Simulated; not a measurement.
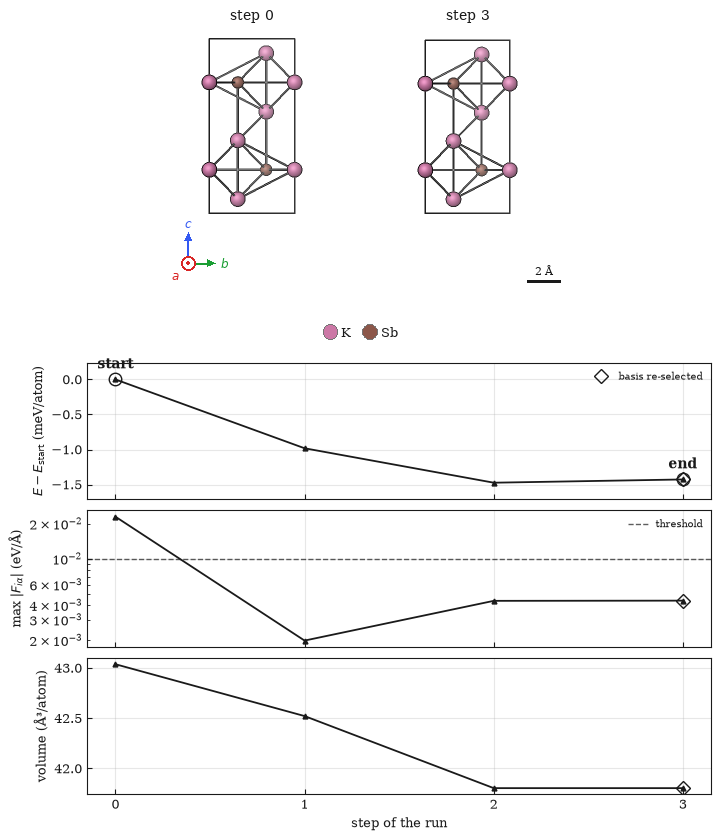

First and last geometry of a relaxation of crystalline K$_{3}$Sb (built on the database structure type), with the history of the run. Style: ball-and-stick. Shown: the cell of the calculation, along the a axis.

These are results of an electronic-structure code, DFT, PBEsol, plane waves, PAW, not measurements.

Input file:
```yaml
crystal:
  lattice:
    - [6.0735303723, 0.0, 0.0]
    - [-3.0367651861, 5.259831593, 0.0]
    - [0.0, 0.0, 10.77763774]
  atoms:
    - { symbol: K, position: [0.33333333, 0.66666667, 0.91784076] }
    - { symbol: K, position: [0.66666667, 0.33333333, 0.41784076] }
    - { symbol: K, position: [0.0, 0.0, 0.25] }
    - { symbol: K, position: [0.0, 0.0, 0.75] }
    - { symbol: K, position: [0.33333333, 0.66666667, 0.58215924] }
    - { symbol: K, position: [0.66666667, 0.33333333, 0.08215924] }
    - { symbol: Sb, position: [0.66666667, 0.33333333, 0.75] }
    - { symbol: Sb, position: [0.33333333, 0.66666667, 0.25] }
kpoints:
  mp_grid: { grid: [6, 6, 2] }
hamiltonian:
  xc: pbesol
scf:
  occupations: { method: fermi_dirac, width: 0.03 }
relax:
  f_tol: 0.01
  cell: {}
  max_steps: 120
```

Run as
```bash
dft run input.yaml --threads 4 --pin off --max-ram 4608MiB --backend cpu --events-out ev --progress --plain --runs-dir out
```

Q: Did the run converge, and what did it change?

A: It converged. The largest moves relative to the cell, 0.007 Å, are those of K1, K2, K5 and K6. K6 goes along −c. Sb stays in place. Cell: a = b 6.074 → 6.014 Å (−1.0 %), c 10.778 → 10.678 Å (−0.9 %). Volume −2.9 %. Some distances before and after: K1–K6 3.928 → 3.884 Å, K1–Sb8 3.580 → 3.540 Å, K1–Sb7 3.946 → 3.910 Å, K1–K4 3.946 → 3.910 Å. The space group stays P6_3/mmc (No. 194). The energy falls by 1.4 meV per atom in 2 accepted moves (3 points after the start). The largest force component goes from 0.023 to 0.0044 eV/Å. Pressure: −0.36 GPa at the start and 0.01 GPa at the end. At 1 point the geometry stayed and the basis and grid were re-selected for the new cell (energy shift of less than 0.05 meV per atom at most each time). Cost: 12 s on 4 threads of Arm Neoverse V2, with other jobs on the host, peak memory 0.83 GiB.

```
step  E − E(0), meV/atom  largest force component, eV/Å  pressure, GPa  volume, Å³/atom                      note
   0                0.00                         0.0230          -0.36           43.037                          
   1               -0.98                         0.0020          -0.21           42.522                          
   2               -1.47                         0.0044           0.01           41.805                          
   3               -1.43                         0.0044           0.01           41.805  same geometry, new basis
```
